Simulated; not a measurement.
Input file:

```
crystal:
  lattice:
    - [-5.37331, 5.37331, 1.616233]
    - [5.37331, -5.37331, 1.616233]
    - [5.37331, 5.37331, -1.616233]
  atoms:
    - { symbol: Sn, position: [0.3510765, 0.1689325, 0.520009] }
    - { symbol: Sn, position: [0.8310675, 0.3510765, 0.182144] }
    - { symbol: Sn, position: [0.1689325, 0.6489235, 0.817856] }
    - { symbol: Sn, position: [0.6489235, 0.8310675, 0.479991] }
    - { symbol: O, position: [0.1610445, 0.4570395, 0.618084] }
    - { symbol: O, position: [0.5429605, 0.1610445, 0.704005] }
    - { symbol: O, position: [0.4570395, 0.8389555, 0.295995] }
    - { symbol: O, position: [0.8389555, 0.5429605, 0.381916] }
    - { symbol: O, position: [0.8450715, 0.7943985, 0.63947] }
    - { symbol: O, position: [0.2056015, 0.8450715, 0.050673] }
    - { symbol: O, position: [0.1549285, 0.2056015, 0.36053] }
    - { symbol: O, position: [0.7943985, 0.1549285, 0.949327] }
kpoints:
  mp_grid: { grid: [8, 8, 8] }
hamiltonian:
  xc: pbe
scf:
  occupations: { method: fermi_dirac, width: 0.02 }
relax:
  f_tol: 0.005
  cell: {}
output:
  write_density: true
  write_potential: true
  elf: true
  volumetric_format: npy
```

Below, planes, directions and counts refer to the conventional cell (a = 10.81 Å, b = 10.81 Å, c = 3.23 Å, α = 90.00°, β = 90.00°, γ = 90.00°).

The fields are those of the run's last geometry, not of the input's.

Space group I4/m; a cell that goes back to a database of computed crystals (as listed there, or changed since), not necessarily the ambient phase; started from the database structure prototype, which need not be the ambient phase.

All numbers below come from DFT, PBE, plane waves, PAW.

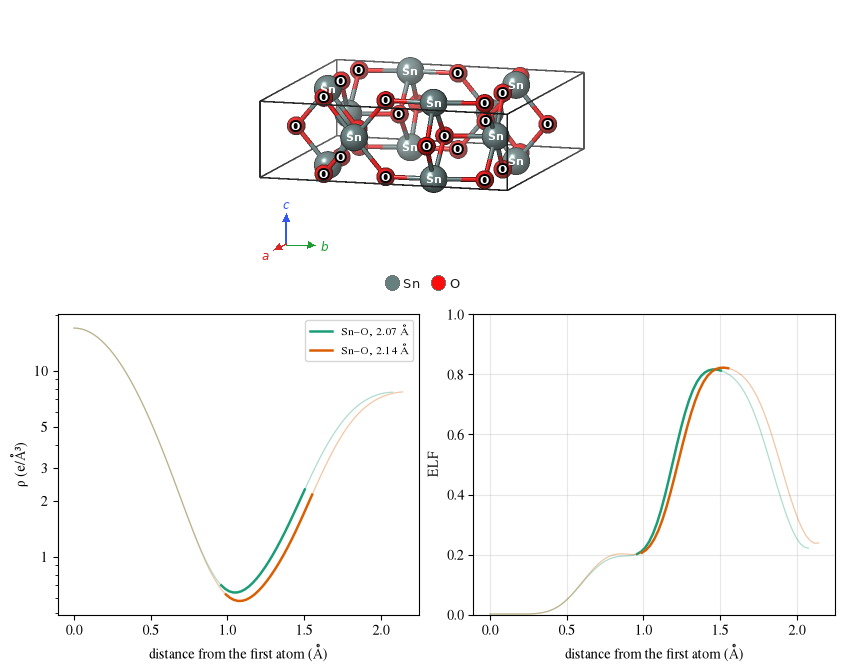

SnO2. Valence electron density and ELF along straight lines between neighbouring atoms. Thin, pale parts lie inside the atomic spheres. The structure is drawn too.

In a PAW calculation such maps are meaningful between the atoms, not at the nuclei.

> Compare the contacts.

Sn–O (2.07 Å): ρ at the midpoint is about 0.64 e/Å³; the ELF peaks at about 0.80 in the valence shell of O, 0.6 Å from its nucleus, and is about 0.25 at the midpoint (no shared electron pair shows on this line).
Sn–O (2.14 Å): the density is about 0.58 e/Å³ at the midpoint; the ELF peaks at about 0.80 in the valence shell of O, 0.6 Å from its nucleus, and is about 0.25 at the midpoint: no shared electron pair shows on this line.

Timing: the PBE relaxation behind this (12 atoms in its input) took 90 s of wall time on one NVIDIA H100 GPU, with 2 threads of AMD EPYC 7R13 (Zen 3). The host was shared, so the time is rough. The program was a development build.
